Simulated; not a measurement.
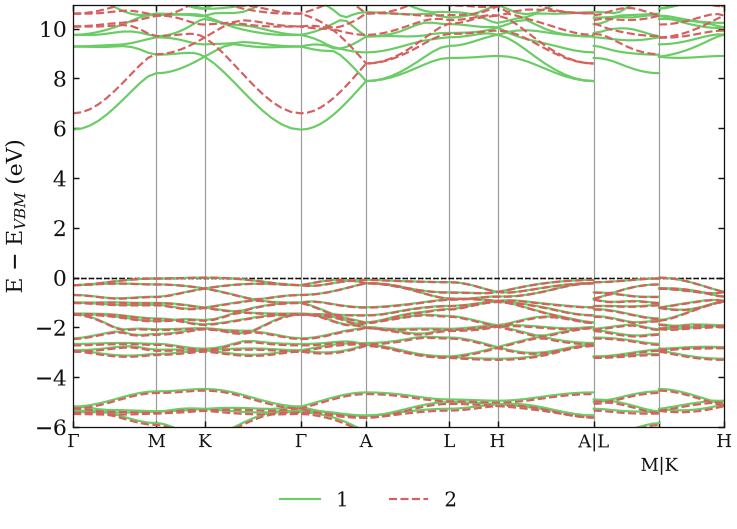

Band structures of SiO2, space group P3_121, 9 atoms in the cell (a = 4.915 Å, c = 5.431 Å (hexagonal axes)), by two methods on the same cell. Each is counted from its own valence-band top.

**Which curve is which? The methods: PBE, r2SCAN.**

1 is PBE; 2 is r2SCAN. PBE gives a gap of 5.95 eV along the path and r2SCAN gives a gap of 6.60 eV along the path.

Settings. PBE: built-in PAW, no spin polarisation, no spin-orbit coupling, 6×6×5 k mesh, 420 eV cutoff, Fermi-Dirac smearing of 0.05 eV. r2SCAN: built-in PAW, no spin polarisation, no spin-orbit coupling, 6×6×5 k mesh, 500 eV cutoff, Fermi-Dirac smearing of 0.05 eV.

The cell is at 6 GPa in PBE and 0 GPa in r2SCAN. LDA, GGA and most meta-GGA functionals understate gaps. r2SCAN: the PAW data sets were made with another functional.

Wall time of the runs with 9 atoms in the input: PBE band structure, 13 s; r2SCAN band structure, 29 s. They ran on 4 threads of Arm Neoverse V2. The times give a sense of scale, and aren't a controlled comparison. The hosts were shared, and the program was a development build.
